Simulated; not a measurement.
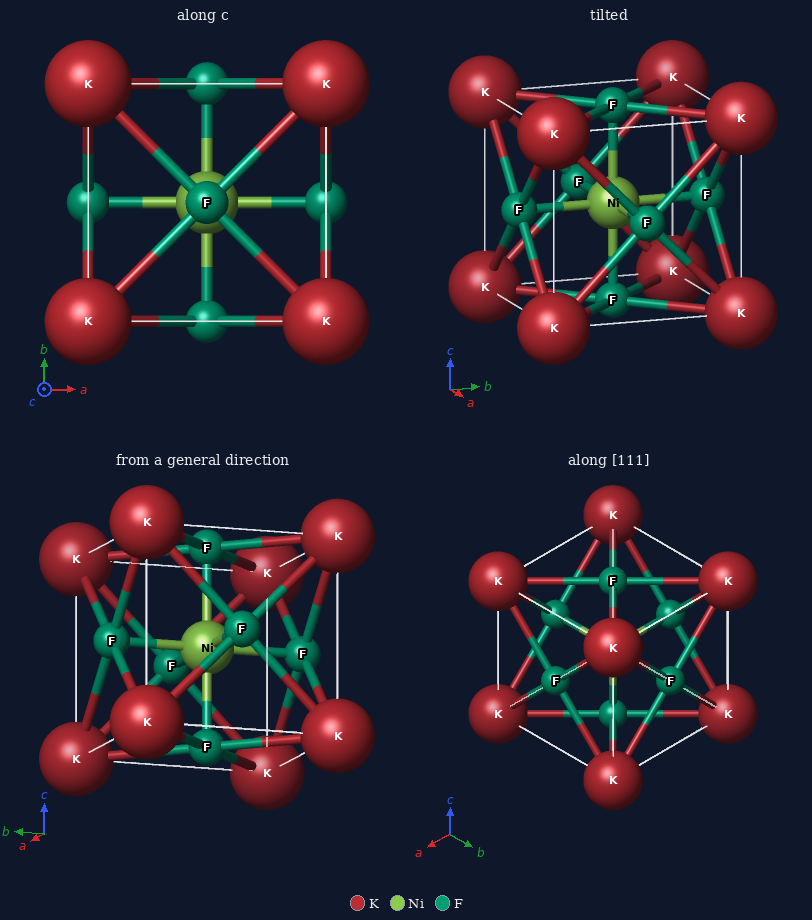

Ball-and-stick representation of a periodic structure, projected along the c axis, slightly off an axis, from a general direction and along [111]. The lines enclose the conventional unit cell; boundary atoms appear with their images.

A stick is drawn for F–K up to 3.38 Å, F–Ni up to 2.35 Å (cut-off distances).

**Count the atoms and give the formula.**

KNiF$_{3}$. The cell holds 1 K, 1 Ni, 3 F, counting shared atoms by their share.

**State the lattice type.**

Primitive cubic.

**State the space group and its number.**

Pm-3m (No. 221), with K on 1a, Ni on 1b and F on 3c.

**To which structure type does it belong?**

Cubic perovskite.

**What is the topology of the bonding, in broad terms?**

The bonds build a three-dimensional framework.

The cell started as a structure as deposited in the Crystallography Open Database. The geometry is the end of a relaxation with DFT PBE, scalar-relativistic, plane waves, PAW.

Run time: the PBE cell relaxation behind this (5 atoms in its input) took 1.8 min of wall time on one thread of AMD EPYC 7R43 (Zen 3). The host was shared with other jobs. The program was a development build.
